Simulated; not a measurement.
LiRhO₂: several calculations on one system

## 1. Relaxation

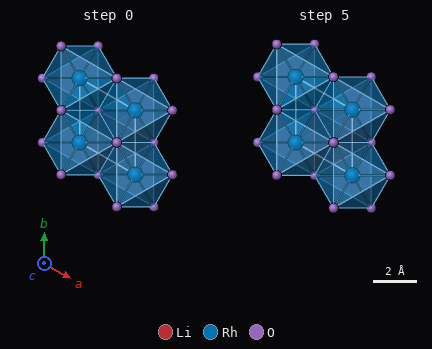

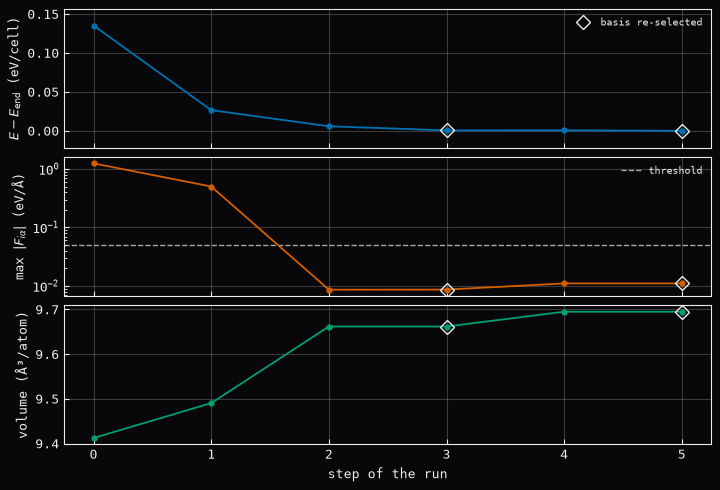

First and last geometry of a relaxation of solid LiRhO₂ (set up in R-3m) (coarse preliminary run), with the history of the run. A polyhedral model of the conventional cell (3 times the calculation's cell), seen along the c axis. Lengths and directions refer to the drawn axes.

These are results of an electronic-structure code, DFT PBE, scalar-relativistic, plane waves, PAW, not measurements. Settings: plane-wave cutoff 420 eV; k-point mesh 9 × 9 × 9; occupations gaussian; smearing width 0.1 eV; no spin polarisation; cell and atoms relaxed; force threshold 0.05 eV/Å; at most 80 steps.

Q: What do the curves and the structures tell?

A: It converged. Over 3 accepted moves (5 points after the start) the energy falls by 0.135 eV per cell of the calculation. Largest force component: 1.2 eV/Å at the start, 0.011 eV/Å at the end. The pressure goes from −2.23 to −0.14 GPa. At 2 points the geometry stayed and the basis and grid were re-selected for the new cell (energy shift of 5.3 meV per cell of the calculation at most each time). The largest moves relative to the cell, 0.11 Å, are those of O atoms. Li and Rh stay in place. The volume changes by +3.0 %, with a = b 3.020 → 3.079 Å (+2.0 %), c 14.300 → 14.166 Å (−0.9 %). Near-neighbour distances that change, for instance: Li–O 2.112 → 2.195 Å, O–Rh 2.112 → 2.077 Å. Among the angles between lasting bonds that change: Li–O–Rh 180.0° → 175.2°, O–Rh–O 88.7° → 84.3°, Rh–O–Rh 91.3° → 95.7°. The space group stays R-3m (No. 166). The run took of the order of 17 core-seconds on a shared host.

## 2. Relaxation

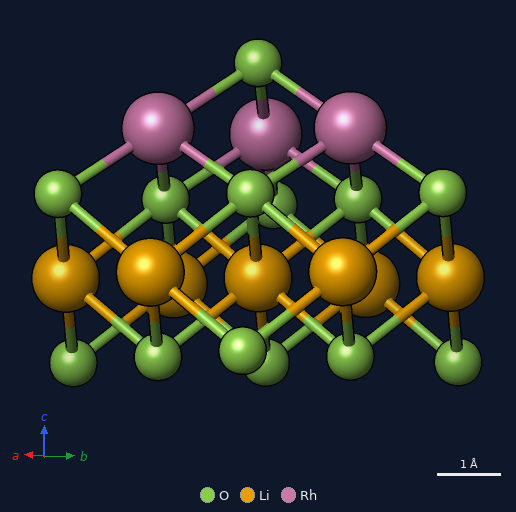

Starting structure of a slab of composition LiRhO2 (cut from the R-3m phase). Style: ball-and-stick. Shown: the atoms within 4.2 Å of the atom that moves most (axes of the 3 × 3 repeat of the cell, outlined in the plane, without the vacuum), from a free direction.

Case: (0 0 1) slab, atoms relaxed. The slab is the (0 0 1) face of LiRhO2.

Computed with an electronic-structure code, DFT PBE, scalar-relativistic, plane waves, PAW.

The input:
```yaml
crystal:
  lattice:
    - [3.0785924251, 0.0, 0.0]
    - [-1.5392962125, 2.666139248, 0.0]
    - [0.0, 0.0, 28.0957752644]
  atoms:
    - { symbol: O, position: [0.6666666667, 0.3333333333, 0.2669440487] }
    - { symbol: Li, position: [0.3333333333, 0.6666666667, 0.31280619] }
    - { symbol: O, position: [0.0, 0.0, 0.3586683313] }
    - { symbol: Rh, position: [0.6666666667, 0.3333333333, 0.3968561422] }
    - { symbol: O, position: [0.3333333333, 0.6666666667, 0.4350439532] }
    - { symbol: Li, position: [0.0, 0.0, 0.4809060945] }
    - { symbol: O, position: [0.6666666667, 0.3333333333, 0.5267682358] }
    - { symbol: Rh, position: [0.3333333333, 0.6666666667, 0.5649560468] }
    - { symbol: O, position: [0.0, 0.0, 0.6031438578] }
    - { symbol: Li, position: [0.6666666667, 0.3333333333, 0.649005999] }
    - { symbol: O, position: [0.3333333333, 0.6666666667, 0.6948681403] }
    - { symbol: Rh, position: [0.0, 0.0, 0.7330559513] }
basis:
  ecutwfc: 420
kpoints:
  mp_grid: { grid: [9, 9, 1] }
hamiltonian:
  xc: pbe
scf:
  occupations: { method: gaussian, width: 0.05 }
output:
  forces: true
  eigenvalues: true
relax:
  adjacent_minimum: "off"
  f_tol: 0.02
  max_steps: 60
efield:
  axis: 3
  dipole_correction: true
```

### Predict the outcome.

The energy falls by 0.888 eV per cell of the calculation in 11 geometry steps. The largest force component goes from 1.2 to 0.0065 eV/Å. The largest move relative to the layer's centre is that of Li2, 1.45 Å along the normal (−c). Largest moves by element: Li 1.45 Å, O 0.29 Å, Rh 0.16 Å. The cell stays as it was. Some distances before and after: Li2–O3 2.195 → 3.519 Å, O1–Li2 2.195 → 1.779 Å, O3–Rh4 2.076 → 1.997 Å, Rh4–O5 2.076 → 2.098 Å. Near contacts open: Li2–O3 (2.20 → 3.52 Å). Bond angles that change, for instance: Li2–O1–Li2 89.0° → 119.9°, O1–Li2–O1 89.0° → 119.9°.

History of the run:

| step | E − E(0), meV/atom | largest force component, eV/Å |
| --- | --- | --- |
| 0 | 0.00 | 1.2114 |
| 1 | -18.80 | 1.0602 |
| 2 | -45.34 | 0.8125 |
| 3 | -59.33 | 0.4692 |
| 4 | -66.69 | 0.2996 |
| 5 | -70.54 | 0.1533 |
| 6 | -72.63 | 0.0719 |
| 7 | -73.44 | 0.0596 |
| 8 | -73.72 | 0.1358 |
| 9 | -73.88 | 0.0907 |
| 10 | -73.97 | 0.0313 |
| 11 | -74.00 | 0.0065 |

The end point in the same view:

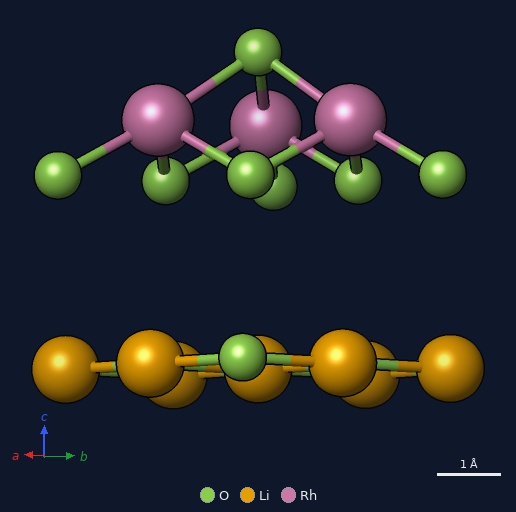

## 3. A change

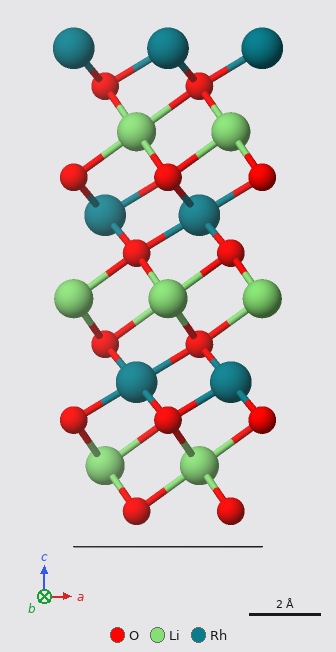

Reference structure: a (0 0 1) slab of LiRhO2 as cut from the relaxed bulk. A ball-and-stick model of the 2 × 2 repeat of the cell, outlined in the plane, without the vacuum, seen along the b axis.

Level of theory: DFT PBE, scalar-relativistic, plane waves, PAW. (plane-wave cutoff 420 eV; occupations gaussian; no spin polarisation) The k-mesh is chosen for each cell (12×12×12, 9×9×1). Smearing widths differ between the runs.

The variant: The atoms of the slab are relaxed at the bulk's in-plane cell.

### What is the effect?

The surface energy (mean of the two faces) falls from 5.24 to 4.37 J/m². The top spacing, between the Rh and O planes, goes from 1.07 to 0.90 Å (−16.0 %), the bottom one (O to Li) from 1.29 to -0.06 Å (−104.8 %). The work function of the top face goes from 5.55 to 5.35 eV. The cell doesn't change. The atom that moves furthest relative to the layer's centre is a Li atom (1.45 Å along the normal (−c)). Largest moves by element: Li 1.45 Å, O 0.29 Å, Rh 0.16 Å. Near-neighbour distances before and after: Li–O 2.195 → 1.779 to 3.519 Å, O–Rh 2.076 → 1.993 to 2.098 Å. Contacts break: Li–O (2.20 → 3.52 Å).

The changed structure in the same view:

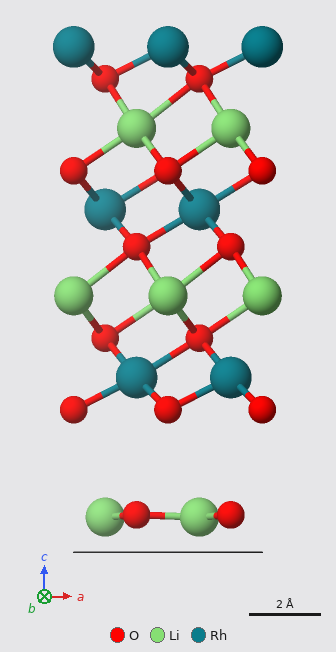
